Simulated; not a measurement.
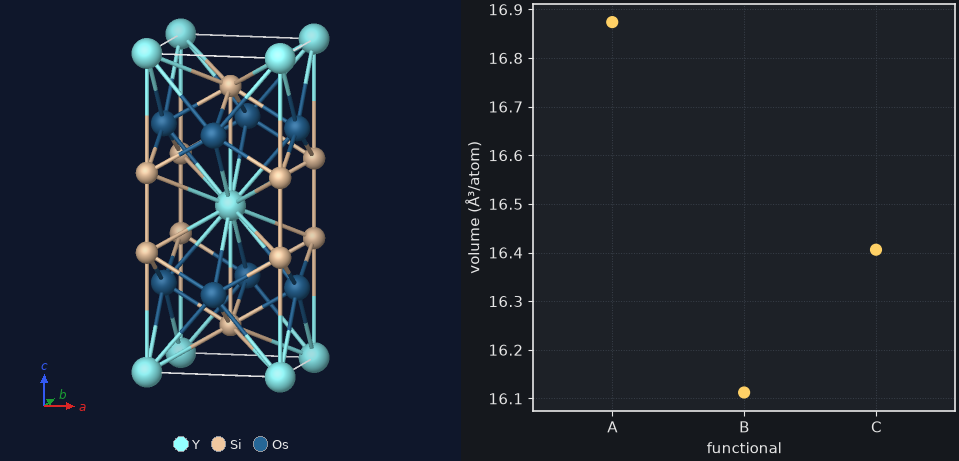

The picture above shows the volume by functional for YSi₂Os₂, space group I4/mmm (No. 139). The labels are replaced by letters. In alphabetical order the cases are: LDA; PBE; PBE+D3(BJ). The conventional cell is drawn beside the plot.

Starting cell:
```xyz
5
Lattice="-2.0677 2.0677 4.8454 2.0677 -2.0677 4.8454 2.0677 2.0677 -4.8454" Properties=species:S:1:pos:R:3 pbc="T T T"
Y     0.0000    0.0000    0.0000
Si    0.0000    0.0000    3.6340
Si    0.0000    0.0000    6.0567
Os    0.0000    2.0677    2.4227
Os    2.0677    0.0000    2.4227
```

Computed with an electronic-structure code: volume and cell lengths of one structure relaxed by several density functionals; plane waves with PAW datasets, Γ-centred k mesh. All runs: no spin polarisation.

- occupations: Gaussian
- smearing width: 0.1 eV

The space group named is that of the starting cell.

Q: Which letter stands for which functional?

A: A: PBE (16.9 Å³/atom); B: LDA (16.1 Å³/atom); C: PBE+D3(BJ) (16.4 Å³/atom).

Wall-clock times with 5 atoms in the input, where recorded: LDA cell relaxation, 2 min; PBE cell relaxation, 2.3 min; PBE+D3(BJ) cell relaxation, 2.3 min. They ran on one thread of Arm Neoverse V1. Each time covers all that its run computed. The hosts were shared with other jobs. The program was a development build.
